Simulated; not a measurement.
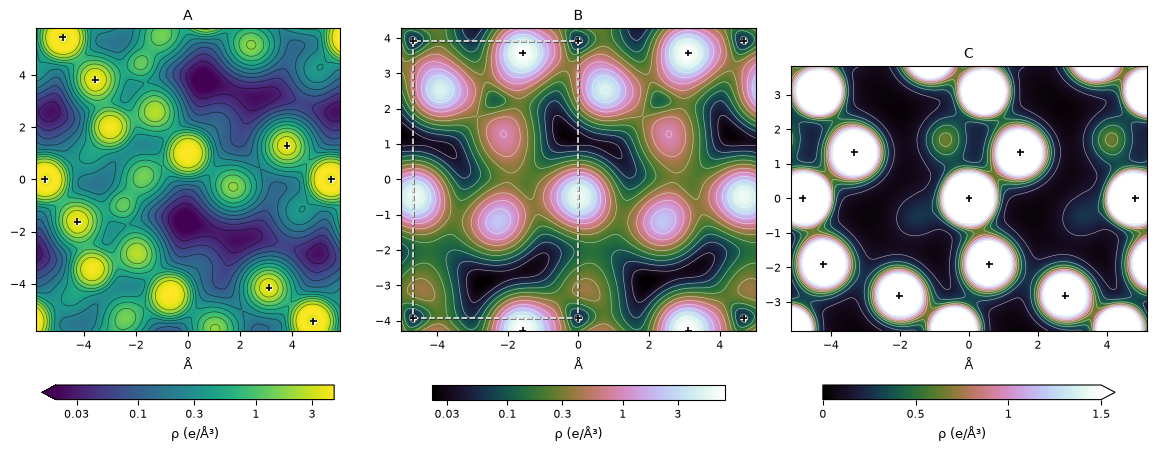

The valence electron density of 3 systems, each on a plane through atoms (crosses mark nuclei in the plane).

These are results of an electronic-structure code, DFT, PBE, plane-wave PAW, default files, scalar-relativistic, frozen cores, not measurements.

System 1: TiO2, the (011) plane of the conventional cell. Space group P2₁/c; a cell that goes back to a database of computed crystals (as listed there, or changed since), not necessarily the ambient phase; computed pressure about 4 GPa in this cell; computed without spin polarisation.

```xyz
12
Lattice="4.8127 0.0000 0.0000 0.0000 4.8719 0.0000 -0.8629 0.0000 4.9666" Properties=species:S:1:pos:R:3 pbc="T T T"
Ti    0.7199    2.1787    3.5419
Ti    2.7985    4.6146    3.9080
Ti    3.2299    2.6932    1.4247
Ti    1.1513    0.2573    1.0586
O     1.3092    3.6167    4.8016
O     2.2092    1.1808    2.6483
O     2.6406    1.2551    0.1650
O     1.7406    3.6911    2.3183
O     0.0039    1.5738    1.7461
O     4.3774    4.0097    0.7372
O     3.9459    3.2981    3.2205
O    -0.4276    0.8622    4.2294
```

System 2: SiO2, the (011) plane of the conventional cell. Space group P4₁2₁2; computed pressure about 8 GPa in this cell.

```
Si O
1.0
     4.68200    0.00000    0.00000
     0.00000    4.68200    0.00000
     0.00000    0.00000    6.31100
Si O
4 8
Direct
  0.33362 0.33362 0.00000
  0.16638 0.83362 0.25000
  0.66638 0.66638 0.50000
  0.83362 0.16638 0.75000
  0.22411 0.17113 0.21244
  0.32887 0.72411 0.46244
  0.77589 0.82887 0.71244
  0.67113 0.27589 0.96244
  0.72411 0.32887 0.53756
  0.82887 0.77589 0.28756
  0.27589 0.67113 0.03756
  0.17113 0.22411 0.78756
```

System 3: Ta3N5, the (111) plane of the conventional cell. Space group Cmcm; computed pressure about 3 GPa in this cell.

```cif
data_structure
_symmetry_space_group_name_H-M 'P 1'
_symmetry_Int_Tables_number 1
_cell_length_a 3.8930
_cell_length_b 10.2640
_cell_length_c 10.2640
_cell_angle_alpha 90.000
_cell_angle_beta 90.000
_cell_angle_gamma 90.000
_cell_volume 410.13
loop_
_atom_site_label
_atom_site_type_symbol
_atom_site_fract_x
_atom_site_fract_y
_atom_site_fract_z
_atom_site_occupancy
Ta1 Ta 0.00000 0.13347 0.55975 1
Ta2 Ta 0.50000 0.63347 0.55975 1
Ta3 Ta 0.00000 0.86653 0.05975 1
Ta4 Ta 0.50000 0.36653 0.05975 1
Ta5 Ta 0.00000 0.86653 0.44025 1
Ta6 Ta 0.50000 0.36653 0.44025 1
Ta7 Ta 0.00000 0.13347 0.94025 1
Ta8 Ta 0.50000 0.63347 0.94025 1
Ta9 Ta 0.00000 0.19812 0.25000 1
Ta10 Ta 0.50000 0.69812 0.25000 1
Ta11 Ta 0.00000 0.80188 0.75000 1
Ta12 Ta 0.50000 0.30188 0.75000 1
N1 N 0.00000 0.76342 0.25000 1
N2 N 0.50000 0.26342 0.25000 1
N3 N 0.00000 0.23658 0.75000 1
N4 N 0.50000 0.73658 0.75000 1
N5 N 0.00000 0.04694 0.11988 1
N6 N 0.50000 0.54694 0.11988 1
N7 N 0.00000 0.95306 0.61988 1
N8 N 0.50000 0.45306 0.61988 1
N9 N 0.00000 0.95306 0.88012 1
N10 N 0.50000 0.45306 0.88012 1
N11 N 0.00000 0.04694 0.38012 1
N12 N 0.50000 0.54694 0.38012 1
N13 N 0.00000 0.30916 0.07346 1
N14 N 0.50000 0.80916 0.07346 1
N15 N 0.00000 0.69084 0.57346 1
N16 N 0.50000 0.19084 0.57346 1
N17 N 0.00000 0.69084 0.92654 1
N18 N 0.50000 0.19084 0.92654 1
N19 N 0.00000 0.30916 0.42654 1
N20 N 0.50000 0.80916 0.42654 1
```

Which map belongs to which system?

Panel A is system 3, Ta3N5: the plane holds Ta and N. Ta–N (2.05 Å): ρ is about 0.85 e/Å³ halfway. Panel B is system 2, SiO2: the plane holds Si and O. Si–O (1.62 Å): ρ is about 1.3 e/Å³ halfway. Panel C is system 1, TiO2: the plane holds Ti and O. Ti–O (2.00 Å): ρ is about 0.65 e/Å³ halfway.

Cost: 3 timed runs behind this (inputs of 12 to 16 atoms) needed 9.2 s to 6.6 min of wall time each, on one thread of AMD EPYC 9R14 (Zen 4). Launch command: `dft run input.yaml --threads 1 --pin off --max-ram 3072MiB --backend cpu --events-out ev --progress --plain --runs-dir out`. The hosts were shared, and the program was a development build.
